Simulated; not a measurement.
## Geometry relaxation of TiC (part 3 of 3)

TiC (slab, 32 atoms in the cell); DFT PBE+D3(BJ), scalar-relativistic, plane waves, PAW, no spin polarisation; cutoff 420 eV, 3×3×1 k-mesh, Gaussian smearing of 0.1 eV. The structure derives from an entry of the Crystallography Open Database. The input holds or restrains some coordinates. It belongs to a series of runs on one base structure; here: clean slab, lower planes held.

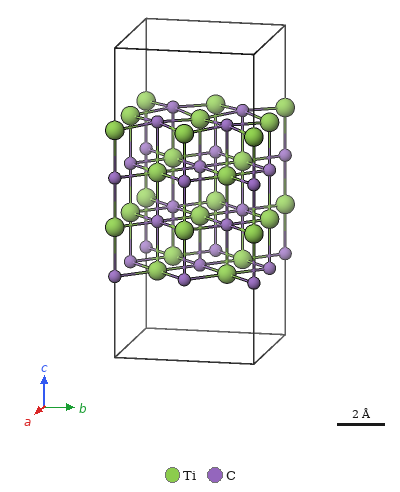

**Figure 1.** The geometry at step 3 of the log (ball-and-stick view of the cell of the calculation, with the vacuum cut short, seen slightly off an axis).

Log, continued
```
  k-point 0: bands = ["-53.3180", "-53.2835", "-53.2835", "-53.2568", "-53.2408", "-53.1852", "-53.1852", "-53.1832", "-53.1826", "-53.1826", "-53.1575", "-53.1549", "-53.0838", "-53.0649", "-53.0649", "-53.0381", "-29.8485", "-29.8485", "-29.8311", "-29.8113", "-29.8113", "-29.7318", "-29.7318", "-29.7183", "-29.6965", "-29.6940", "-29.6940", "-29.6606", "-29.6606", "-29.6271", "-29.6271", "-29.5266", "-29.5214", "-29.5214", "-29.5172", "-29.5172", "-29.5145", "-29.4933", "-29.4933", "-29.4800", "-29.4676", "-29.4473", "-29.4473", "-29.3805", "-29.3805", "-29.3780", "-29.3780", "-29.3608", "-29.3608", "-29.3467", "-29.3420", "-29.3420", "-29.3354", "-29.3354", "-29.3292", "-29.3292", "-29.3181", "-29.3181", "-29.3111", "-29.3111", "-29.1423", "-29.1423", "-29.1157", "-29.1157", "-8.8739", "-7.8838", "-7.0055", "-6.8463", "-6.7537", "-6.7255", "-6.2002", "-6.2002", "-6.1684", "-6.1684", "-6.0804", "-5.9126", "-5.4397", "-5.4397", "-5.2656", "-5.2656", "-2.1925", "-2.1925", "-2.1086", "-2.1086", "-1.2518", "-1.2518", "-1.0841", "-1.0841", "-0.3369", "-0.1374", "-0.1374", "0.1812", "0.2487", "0.2487", "0.3473", "0.3473", "0.3818", "0.3818", "0.4452", "0.4452", "0.4472", "0.4472", "0.8271", "0.8271", "0.8488", "0.8488", "0.9454", "0.9454", "1.0244", "1.0244", "1.0591", "1.0591", "1.1736", "1.2325", "1.2967", "1.7387", "2.2611", "2.2697", "2.2697", "2.4228", "2.8393", "2.8393", "2.9950", "2.9950", "3.0736", "3.0736", "3.1559", "3.2185", "3.3716", "3.6405", "3.6405", "3.7937", "4.5420", "4.5902", "4.5902", "4.8986", "4.8986", "5.0232", "5.0232", "5.1074", "5.4580", "5.4786", "5.4786", "5.5697", "5.5697", "5.6172", "5.6172", "5.6658", "5.6658", "5.8265", "6.0216", "6.0216", "6.0583", "6.1228", "6.1228", "6.1314", "6.2653", "6.2653", "6.2890", "6.2890"]
  k-point 1: bands = ["-53.3094", "-53.2922", "-53.2769", "-53.2635", "-53.2302", "-53.2058", "-53.1799", "-53.1783", "-53.1761", "-53.1757", "-53.1644", "-53.1618", "-53.0790", "-53.0696", "-53.0582", "-53.0448", "-29.8232", "-29.8224", "-29.8177", "-29.7790", "-29.7670", "-29.7366", "-29.7196", "-29.6959", "-29.6958", "-29.6822", "-29.6667", "-29.6663", "-29.6495", "-29.5941", "-29.5936", "-29.5793", "-29.5348", "-29.5225", "-29.5223", "-29.5218", "-29.4986", "-29.4901", "-29.4755", "-29.4462", "-29.4422", "-29.4356", "-29.4340", "-29.4277", "-29.4078", "-29.4010", "-29.3892", "-29.3850", "-29.3816", "-29.3799", "-29.3775", "-29.3692", "-29.3467", "-29.3464", "-29.3360", "-29.3232", "-29.3118", "-29.3091", "-29.3034", "-29.2838", "-29.2011", "-29.1809", "-29.1357", "-29.1223", "-8.4572", "-7.4904", "-7.3665", "-6.6490", "-6.6123", "-6.5837", "-6.5308", "-6.4923", "-6.3334", "-6.3032", "-5.9240", "-5.9088", "-5.7551", "-5.7322", "-5.6029", "-5.4308", "-1.7479", "-1.6890", "-1.4009", "-1.3860", "-0.9031", "-0.7403", "-0.6810", "-0.6728", "-0.4605", "-0.3852", "-0.2278", "-0.0756", "-0.0755", "0.0254", "0.4059", "0.4420", "0.4590", "0.5321", "0.6422", "0.6515", "0.6856", "0.7292", "0.7816", "0.7881", "0.8391", "0.8740", "1.0930", "1.1156", "1.1677", "1.1743", "1.2937", "1.3217", "1.3568", "1.3934", "1.4171", "1.4364", "1.5324", "1.6953", "1.7285", "1.8113", "1.9668", "1.9884", "2.0556", "2.1194", "2.2068", "2.3517", "2.6181", "2.8863", "3.7370", "3.7915", "4.0572", "4.2231", "4.3512", "4.5903", "4.6173", "4.6323", "4.6586", "4.9867", "5.0038", "5.0758", "5.1074", "5.1594", "5.2610", "5.3358", "5.4267", "5.5480", "5.6203", "5.6322", "5.6708", "5.6881", "6.0966", "6.1191", "6.1250", "6.1671", "6.1884", "6.2015", "6.2509", "6.2902", "6.3069", "6.3560"]
  k-point 2: bands = ["-53.3013", "-53.2850", "-53.2850", "-53.2707", "-53.2200", "-53.1970", "-53.1970", "-53.1777", "-53.1761", "-53.1711", "-53.1711", "-53.1625", "-53.0738", "-53.0634", "-53.0634", "-53.0510", "-29.8050", "-29.8019", "-29.8019", "-29.7667", "-29.7119", "-29.7119", "-29.6800", "-29.6769", "-29.6721", "-29.6721", "-29.6612", "-29.6119", "-29.6114", "-29.5924", "-29.5898", "-29.5898", "-29.5656", "-29.5485", "-29.5485", "-29.5190", "-29.4750", "-29.4655", "-29.4595", "-29.4572", "-29.4572", "-29.4437", "-29.4423", "-29.4402", "-29.4342", "-29.4342", "-29.4144", "-29.4144", "-29.3983", "-29.3779", "-29.3779", "-29.3625", "-29.3622", "-29.3622", "-29.3541", "-29.3458", "-29.3070", "-29.2912", "-29.2865", "-29.2865", "-29.1978", "-29.1931", "-29.1859", "-29.1859", "-8.0989", "-7.2038", "-7.2038", "-7.1610", "-6.8804", "-6.4022", "-6.4022", "-6.3876", "-6.3838", "-6.2918", "-5.9516", "-5.9355", "-5.9355", "-5.7147", "-5.7044", "-5.7044", "-1.2246", "-1.2246", "-1.1402", "-1.1402", "-0.9187", "-0.7929", "-0.5394", "-0.3397", "-0.3397", "-0.2931", "-0.2145", "-0.2145", "-0.1950", "-0.0553", "0.3777", "0.4540", "0.4540", "0.5711", "0.5711", "0.5764", "0.6466", "0.6864", "0.7443", "0.7443", "0.8206", "0.8206", "1.0545", "1.0750", "1.1063", "1.1350", "1.1402", "1.1801", "1.2069", "1.2069", "1.3395", "1.3482", "1.3482", "1.5633", "1.6114", "1.7144", "1.7144", "1.8375", "1.9215", "1.9215", "2.1132", "2.2483", "2.3881", "2.6432", "3.0609", "3.8261", "3.9086", "3.9086", "4.7198", "4.8003", "4.8789", "4.8789", "4.9001", "4.9357", "4.9381", "5.1974", "5.4849", "5.4849", "5.7364", "5.7392", "5.7392", "5.7758", "5.8175", "5.8175", "5.8736", "5.9367", "5.9461", "5.9474", "6.0993", "6.0993", "6.1384", "6.1384", "6.2692", "6.2692", "6.4472", "6.4695"]
--- Relaxed structure (5 steps of the walk, 5 accepted, 0 SCFs on fresh bases) ---
  F+E_penalty+E_count = -44039.37357199 eV   max|allowed force component| = 1.363e-2 eV/Å
  atoms:
    - { symbol: Ti, position: [0.24999999999999997, 0.24999999999999997, 0.35655780969999995] }
    - { symbol: Ti, position: [0.24999999999999997, 0.75, 0.35655780969999995] }
    - { symbol: Ti, position: [0.75, 0.24999999999999997, 0.35655780969999995] }
    - { symbol: Ti, position: [0.75, 0.75, 0.35655780969999995] }
    - { symbol: C, position: [0.49999999999999994, 0.49999999999999994, 0.35655780969999995] }
    - { symbol: C, position: [0.49999999999999994, 0.0, 0.35655780969999995] }
    - { symbol: C, position: [0.0, 0.49999999999999994, 0.35655780969999995] }
    - { symbol: C, position: [0.0, 0.0, 0.35655780969999995] }
    - { symbol: Ti, position: [0.49999999999999994, 0.49999999999999994, 0.45218593659999995] }
    - { symbol: Ti, position: [0.49999999999999994, 0.0, 0.45218593659999995] }
    - { symbol: Ti, position: [0.0, 0.49999999999999994, 0.45218593659999995] }
    - { symbol: Ti, position: [0.0, 0.0, 0.45218593659999995] }
    - { symbol: C, position: [0.75, 0.75, 0.45218593659999995] }
    - { symbol: C, position: [0.75, 0.24999999999999997, 0.45218593659999995] }
    - { symbol: C, position: [0.24999999999999997, 0.75, 0.45218593659999995] }
    - { symbol: C, position: [0.24999999999999997, 0.24999999999999997, 0.45218593659999995] }
    - { symbol: Ti, position: [0.75, 0.75, 0.5468691859541387] }
    - { symbol: Ti, position: [0.75, 0.24999999999999997, 0.5468691859541387] }
    - { symbol: Ti, position: [0.24999999999999997, 0.75, 0.5468691859541387] }
    - { symbol: Ti, position: [0.24999999999999997, 0.24999999999999997, 0.5468691859541387] }
    - { symbol: C, position: [-2.479361422448728e-36, 1.9834891379589826e-36, 0.5476255666083237] }
    - { symbol: C, position: [2.5041550366732157e-35, 0.49999999999999994, 0.5476255666083237] }
    - { symbol: C, position: [0.49999999999999994, -7.748004445152276e-37, 0.5476255666083237] }
    - { symbol: C, position: [0.49999999999999994, 0.49999999999999994, 0.5476255666083237] }
    - { symbol: Ti, position: [1.7851402241630843e-34, 1.2297632655345693e-34, 0.6402363863996519] }
    - { symbol: Ti, position: [8.05296590011347e-34, 0.49999999999999994, 0.6402363863996519] }
    - { symbol: Ti, position: [0.49999999999999994, 1.3884423965712878e-34, 0.6402363863996519] }
    - { symbol: Ti, position: [0.49999999999999994, 0.49999999999999994, 0.6402363863996519] }
    - { symbol: C, position: [0.24999999999999997, 0.24999999999999997, 0.6458485911739372] }
    - { symbol: C, position: [0.24999999999999997, 0.75, 0.6458485911739372] }
    - { symbol: C, position: [0.75, 0.24999999999999997, 0.6458485911739372] }
    - { symbol: C, position: [0.75, 0.75, 0.6458485911739372] }
```

Trajectory as extended XYZ (Å, eV, eV/Å), 3 of the 5 frames kept, from step=1 to step=5
```
32
Lattice="6.0686 0.0000 0.0000 0.0000 6.0686 0.0000 0.0000 0.0000 22.4368" Properties=species:S:1:pos:R:3:forces:R:3 step=1 energy=-44039.02712
Ti    1.5172    1.5172    8.0000    0.0000   0.0000   1.4348
Ti    1.5172    4.5515    8.0000    0.0000   0.0000   1.4348
Ti    4.5515    1.5172    8.0000    0.0000   0.0000   1.4348
Ti    4.5515    4.5515    8.0000    0.0000   0.0000   1.4348
C     3.0343    3.0343    8.0000    0.0000   0.0000  -1.1129
C     3.0343    0.0000    8.0000    0.0000   0.0000  -1.1129
C     0.0000    3.0343    8.0000    0.0000   0.0000  -1.1129
C     0.0000    0.0000    8.0000    0.0000   0.0000  -1.1129
Ti    3.0343    3.0343   10.1456    0.0000   0.0000   0.2678
Ti    3.0343    0.0000   10.1456    0.0000   0.0000   0.2678
Ti    0.0000    3.0343   10.1456    0.0000   0.0000   0.2678
Ti    0.0000    0.0000   10.1456    0.0000   0.0000   0.2678
C     4.5515    4.5515   10.1456    0.0000   0.0000  -0.4472
C     4.5515    1.5172   10.1456    0.0000   0.0000  -0.4472
C     1.5172    4.5515   10.1456    0.0000   0.0000  -0.4472
C     1.5172    1.5172   10.1456    0.0000   0.0000  -0.4472
Ti    4.5515    4.5515   12.2912    0.0000   0.0000  -0.2678
Ti    4.5515    1.5172   12.2912    0.0000   0.0000  -0.2678
Ti    1.5172    4.5515   12.2912    0.0000   0.0000  -0.2678
Ti    1.5172    1.5172   12.2912    0.0000   0.0000  -0.2678
C     0.0000    0.0000   12.2912    0.0000   0.0000   0.4472
C     0.0000    3.0343   12.2912    0.0000   0.0000   0.4472
C     3.0343    0.0000   12.2912    0.0000   0.0000   0.4472
C     3.0343    3.0343   12.2912    0.0000   0.0000   0.4472
Ti    0.0000    0.0000   14.4368    0.0000   0.0000  -1.4348
Ti    0.0000    3.0343   14.4368    0.0000   0.0000  -1.4348
Ti    3.0343    0.0000   14.4368    0.0000   0.0000  -1.4348
Ti    3.0343    3.0343   14.4368    0.0000   0.0000  -1.4348
C     1.5172    1.5172   14.4368    0.0000   0.0000   1.1129
C     1.5172    4.5515   14.4368    0.0000   0.0000   1.1129
C     4.5515    1.5172   14.4368    0.0000   0.0000   1.1129
C     4.5515    4.5515   14.4368    0.0000   0.0000   1.1129
32
Lattice="6.0686 0.0000 0.0000 0.0000 6.0686 0.0000 0.0000 0.0000 22.4368" Properties=species:S:1:pos:R:3:forces:R:3 step=3 energy=-44039.37061
Ti    1.5172    1.5172    8.0000    0.0000   0.0000   1.5173
Ti    1.5172    4.5515    8.0000    0.0000   0.0000   1.5173
Ti    4.5515    1.5172    8.0000    0.0000   0.0000   1.5173
Ti    4.5515    4.5515    8.0000    0.0000   0.0000   1.5173
C     3.0343    3.0343    8.0000    0.0000   0.0000  -1.2193
C     3.0343    0.0000    8.0000    0.0000   0.0000  -1.2193
C     0.0000    3.0343    8.0000    0.0000   0.0000  -1.2193
C     0.0000    0.0000    8.0000    0.0000   0.0000  -1.2193
Ti    3.0343    3.0343   10.1456    0.0000   0.0000   0.1574
Ti    3.0343    0.0000   10.1456    0.0000   0.0000   0.1574
Ti    0.0000    3.0343   10.1456    0.0000   0.0000   0.1574
Ti    0.0000    0.0000   10.1456    0.0000   0.0000   0.1574
C     4.5515    4.5515   10.1456    0.0000   0.0000  -0.4365
C     4.5515    1.5172   10.1456    0.0000   0.0000  -0.4365
C     1.5172    4.5515   10.1456    0.0000   0.0000  -0.4365
C     1.5172    1.5172   10.1456    0.0000   0.0000  -0.4365
Ti    4.5515    4.5515   12.2768    0.0000   0.0000  -0.1513
Ti    4.5515    1.5172   12.2768    0.0000   0.0000  -0.1513
Ti    1.5172    4.5515   12.2768    0.0000   0.0000  -0.1513
Ti    1.5172    1.5172   12.2768    0.0000   0.0000  -0.1513
C     0.0000    0.0000   12.2835    0.0000   0.0000   0.0776
C     0.0000    3.0343   12.2835    0.0000   0.0000   0.0776
C     3.0343    0.0000   12.2835    0.0000   0.0000   0.0776
C     3.0343    3.0343   12.2835    0.0000   0.0000   0.0776
Ti    0.0000    0.0000   14.3622    0.0000   0.0000   0.0028
Ti    0.0000    3.0343   14.3622    0.0000   0.0000   0.0028
Ti    3.0343    0.0000   14.3622    0.0000   0.0000   0.0028
Ti    3.0343    3.0343   14.3622    0.0000   0.0000   0.0028
C     1.5172    1.5172   14.4841    0.0000   0.0000   0.0522
C     1.5172    4.5515   14.4841    0.0000   0.0000   0.0522
C     4.5515    1.5172   14.4841    0.0000   0.0000   0.0522
C     4.5515    4.5515   14.4841    0.0000   0.0000   0.0522
32
Lattice="6.0686 0.0000 0.0000 0.0000 6.0686 0.0000 0.0000 0.0000 22.4368" Properties=species:S:1:pos:R:3:forces:R:3 step=5 energy=-44039.37357
Ti    1.5172    1.5172    8.0000    0.0000   0.0000   1.5145
Ti    1.5172    4.5515    8.0000    0.0000   0.0000   1.5145
Ti    4.5515    1.5172    8.0000    0.0000   0.0000   1.5145
Ti    4.5515    4.5515    8.0000    0.0000   0.0000   1.5145
C     3.0343    3.0343    8.0000    0.0000   0.0000  -1.2125
C     3.0343    0.0000    8.0000    0.0000   0.0000  -1.2125
C     0.0000    3.0343    8.0000    0.0000   0.0000  -1.2125
C     0.0000    0.0000    8.0000    0.0000   0.0000  -1.2125
Ti    3.0343    3.0343   10.1456    0.0000   0.0000   0.1472
Ti    3.0343    0.0000   10.1456    0.0000   0.0000   0.1472
Ti    0.0000    3.0343   10.1456    0.0000   0.0000   0.1472
Ti    0.0000    0.0000   10.1456    0.0000   0.0000   0.1472
C     4.5515    4.5515   10.1456    0.0000   0.0000  -0.4571
C     4.5515    1.5172   10.1456    0.0000   0.0000  -0.4571
C     1.5172    4.5515   10.1456    0.0000   0.0000  -0.4571
C     1.5172    1.5172   10.1456    0.0000   0.0000  -0.4571
Ti    4.5515    4.5515   12.2700    0.0000   0.0000   0.0136
Ti    4.5515    1.5172   12.2700    0.0000   0.0000   0.0136
Ti    1.5172    4.5515   12.2700    0.0000   0.0000   0.0136
Ti    1.5172    1.5172   12.2700    0.0000   0.0000   0.0136
C     0.0000    0.0000   12.2869    0.0000   0.0000  -0.0058
C     0.0000    3.0343   12.2869    0.0000   0.0000  -0.0058
C     3.0343    0.0000   12.2869    0.0000   0.0000  -0.0058
C     3.0343    3.0343   12.2869    0.0000   0.0000  -0.0058
Ti    0.0000    0.0000   14.3648    0.0000   0.0000   0.0132
Ti    0.0000    3.0343   14.3648    0.0000   0.0000   0.0132
Ti    3.0343    0.0000   14.3648    0.0000   0.0000   0.0132
Ti    3.0343    3.0343   14.3648    0.0000   0.0000   0.0132
C     1.5172    1.5172   14.4907    0.0000   0.0000  -0.0132
C     1.5172    4.5515   14.4907    0.0000   0.0000  -0.0132
C     4.5515    1.5172   14.4907    0.0000   0.0000  -0.0132
C     4.5515    4.5515   14.4907    0.0000   0.0000  -0.0132
```

Results in brief

- outcome: converged under the restraints of the input
- electrons treated: 256
- free energy: −44039.3736 eV
- work function, top face: 4.56 eV
- work function, bottom face: 4.11 eV
- Fermi energy: 3.094 eV
- gap on the k-point mesh: none (metallic)
- final volume: 826.31 Å³
- work function (upper face): 4.56 eV
- largest force (length of the vector) at the end, held atoms and coordinates included: 1.514 eV/Å
- hardware: 4 threads of Arm Neoverse V1, 24 GiB of memory available, shared host
- wall time: 76 s (CPU time 4.9 min)
- peak memory: 1.9 GiB

Remarks

Warnings of the run: the exchange-correlation potential is rough where the density is thin.
